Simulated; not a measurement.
Read the following structure.

```
Th Br
1.0
     9.02833    0.00000    0.00000
     0.00000    9.02833    0.00000
     0.00000    0.00000    8.26316
Th Br
4 16
Direct
  0.50000 0.50000 0.50000
  0.00000 0.50000 0.25000
  0.00000 0.00000 0.00000
  0.50000 0.00000 0.75000
  0.50000 0.81369 0.43031
  0.18631 0.00000 0.68031
  0.50000 0.18631 0.43031
  0.81369 0.00000 0.68031
  0.00000 0.18631 0.31969
  0.68631 0.00000 0.06969
  0.00000 0.81369 0.31969
  0.31369 0.00000 0.06969
  0.00000 0.31369 0.93031
  0.68631 0.50000 0.18031
  0.00000 0.68631 0.93031
  0.31369 0.50000 0.18031
  0.50000 0.68631 0.81969
  0.18631 0.50000 0.56969
  0.50000 0.31369 0.81969
  0.81369 0.50000 0.56969
```

**Interpret the file: composition, symmetry and coordination.**

The solid is ThBr₄. The atoms follow space group I4_1/amd (No. 141); the Bravais lattice is body-centred tetragonal. One cell contains 4 Th, 16 Br, 20 atoms in all. Th bonds to eight Br at 2.89 to 3.13 Å. The Br atoms are each bonded to two Th in a bent arrangement at 2.89 to 3.13 Å. The bonds build a three-dimensional framework.

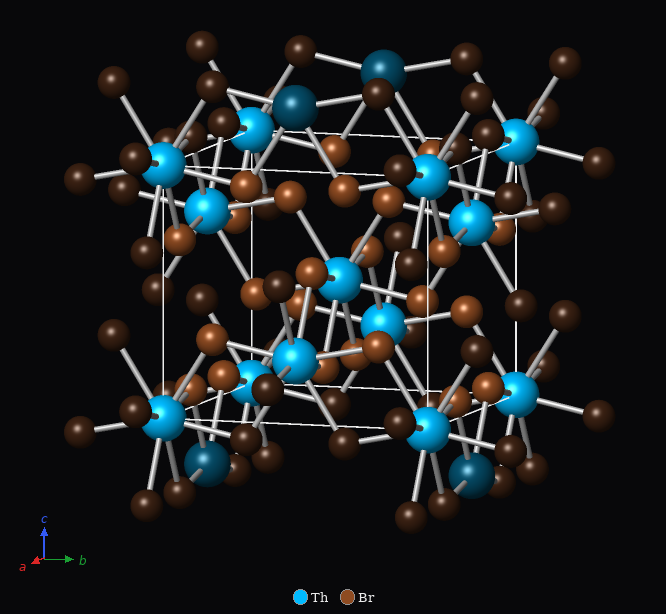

A ball-and-stick rendering, viewed slightly off an axis. Lines trace the edges of the conventional unit cell. Atoms of adjacent cells appear where they bond to atoms in the box, in fainter colours.

The model was built from a structure as deposited in the Crystallography Open Database, scaled to 97.2 % of the listed volume. Atoms and cell were optimised with DFT, PAW plane waves, PBE.

The run behind this (10 atoms in its input) needed 1.9 min (wall time) on 2 threads (processor not recorded). Launch command: `dft run input.yaml --threads 2 --pin off --max-ram 3584MiB --backend cpu --events-out ev --progress --plain --runs-dir out`. The program was a development build.
